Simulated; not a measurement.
System: Se.

```yaml
crystal:
  lattice:
    - [4.36620, 0.00000, 0.00000]
    - [-2.18310, 3.78124, 0.00000]
    - [0.00000, 0.00000, 4.95360]
  atoms:
    - { symbol: Se, position: [0.77460, 0.77460, 0.00000] }
    - { symbol: Se, position: [0.00000, 0.22540, 0.66667] }
    - { symbol: Se, position: [0.22540, 0.00000, 0.33333] }
```

Space group P3₁21; not relaxed (largest force 0.4 eV/Å); computed pressure about 3 GPa in this cell.

Level of theory: Kohn-Sham DFT of a periodic cell, PBE, built-in PAW.

> What can the converged valence pseudo-density and electron localisation function tell about the bonding?

Se–Se (2.37 Å): the density is about 0.66 e/Å³ at the midpoint; the ELF peaks at about 0.70 between the atoms.

> Does the calculation make it a metal, or give it a gap?

It is gapped, with a Kohn–Sham gap of 1.2 eV at the computed k-points (the band edges may lie off the mesh, which would make the gap smaller).

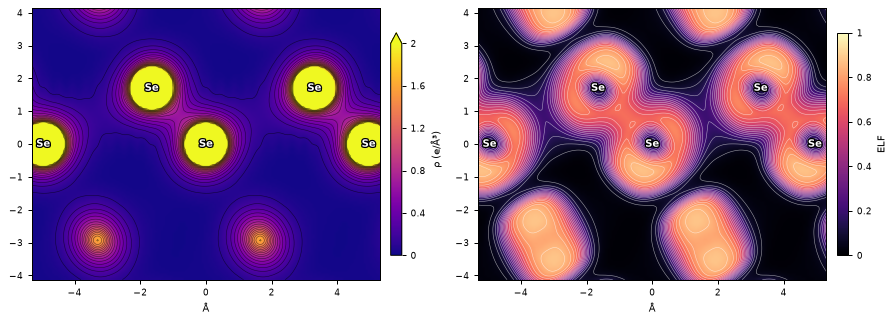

Computed valence pseudo-density and electron localisation function on the (110) plane of the conventional cell, in this order. Atoms just off the plane (Se, 0.7 Å away) can leave unmarked features too.

The density is the valence pseudo-density of a PAW calculation; it isn't the true density close to the nuclei.

Time and hardware: the PBE single point behind this (3 atoms in its input) took 7 s on 2 threads of Arm Neoverse V1, with a peak memory of 0.35 GiB. Launch command: `dft run input.yaml --threads 2 --pin off --max-ram 5632MiB --backend cpu --events-out ev --progress --plain --runs-dir out`. The host was shared, so the time is rough. The program was a development build.
